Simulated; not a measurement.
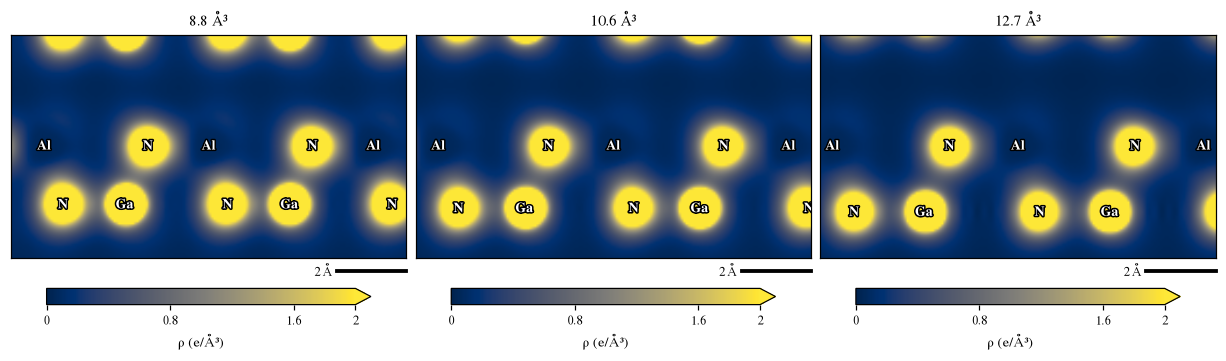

AlGaN2. The valence charge density (pseudo) of cells scaled evenly to different volumes (given per atom above each panel), on the (110) plane of each (indices in the axes of the cell below), at one length scale and on one colour scale.

A structure from a database of computed crystals, not necessarily the ambient phase.

Method: DFT LDA, scalar-relativistic, plane waves, PAW.

In a PAW calculation such maps are meaningful between the atoms, not at the nuclei.

The largest cell:

```
Al Ga N
1.0
     3.30657    0.00000    0.00000
    -1.65328    2.86357    0.00000
     0.00000    0.00000    5.35522
Al Ga N
1 1 2
Direct
  0.00000 0.00000 0.99882
  0.66667 0.33333 0.49796
  0.66667 0.33333 0.11290
  0.00000 0.00000 0.62673
```

| volume (Å³/atom) | Al–N contact in the plane (Å) | ρ at its midpoint (e/Å³) | pressure (GPa) | gap on the mesh (eV) | 
| --- | --- | --- | --- | --- |
| 8.84 | 1.769 | 0.850 | 56.1 | 4.45 | 
| 10.64 | 1.883 | 0.705 | 0.0 | 3.09 | 
| 11.97 | 1.957 | ? | ? | ? | 
| 12.68 | 1.993 | 0.588 | −25.1 | 1.83 | 

**Estimate the missing row, and compare with the calculation.**

Over the known rows ln ρ falls by 1.65 per Å of Al–N distance (a least-squares line), which gives 0.624 e/Å³ at 1.957 Å; the calculation gives 0.623 e/Å³. For the pressure, a straight line in volume between the neighbouring rows gives −16.4 GPa; the calculation gives −19.1, lower because pressure rises ever faster on compression. For the gap on the mesh, a straight line in volume between the neighbouring rows gives 2.27 eV; the calculation gives 2.23.

Wall-clock times with 4 atoms in the input: LDA relaxation (3 runs), 18 to 27 s each on one thread of virtual AMD Turin (Zen 5); LDA cell relaxation, 27 s on one thread of Intel Xeon 6975P-C (Granite Rapids). Launch command of the longest: `dft run input.yaml --threads 1 --pin off --max-ram 3072MiB --backend cpu --events-out ev --progress --plain --runs-dir out`. Each time covers all that its run computed. The hosts were shared, and the program was a development build.
